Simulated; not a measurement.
ScS (space group Fm-3m, No. 225): coordinates from a relaxation with the program, DFT PBE+D3(BJ), scalar-relativistic, plane waves, PAW.

```cif
data_structure
_symmetry_space_group_name_H-M 'Fm-3m'
_symmetry_Int_Tables_number 225
_cell_length_a 5.1484
_cell_length_b 5.1484
_cell_length_c 5.1484
_cell_angle_alpha 90.000
_cell_angle_beta 90.000
_cell_angle_gamma 90.000
_cell_volume 136.46
loop_
_atom_site_label
_atom_site_type_symbol
_atom_site_symmetry_multiplicity
_atom_site_Wyckoff_symbol
_atom_site_fract_x
_atom_site_fract_y
_atom_site_fract_z
_atom_site_occupancy
Sc1 Sc 4 b 0.50000 0.00000 0.00000 1
S1 S 4 a 0.00000 0.00000 0.00000 1
```

Bonds are taken as S–Sc below 2.9 Å. Atoms with one bond or none are removed and atoms with two bonds are replaced by edges, until no such atom is left.

What net does this leave?

The result is a uninodal 6-connected, three-periodic net: Sc and S are 6-connected nodes. It is the pcu net, known from NaCl, ReO3 and the B-X framework of perovskite. It is a single net, without interpenetration.

| node | links | point symbol | coordination sequence |
| --- | --- | --- | --- |
| Sc and S | 6 | 4^12.6^3 | 6 18 38 66 102 146 |

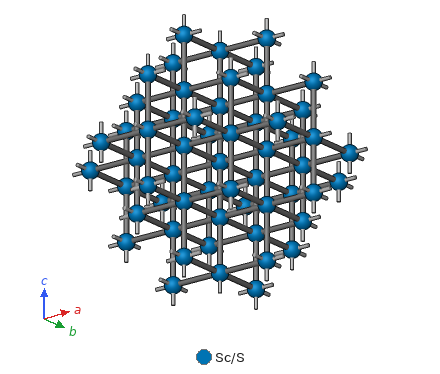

Nodes are coloured by topological kind. Short stubs are edges that leave the cut-out.

A run of the PBE+D3(BJ) cell relaxation behind this (2 atoms in its input) took 14 s (wall time) on one thread of Arm Neoverse V1. The command was `dft run input.yaml --threads 1 --pin off --max-ram 2560MiB --backend cpu --events-out ev --progress --plain --runs-dir out`. The host was shared with other jobs. The program was a development build.
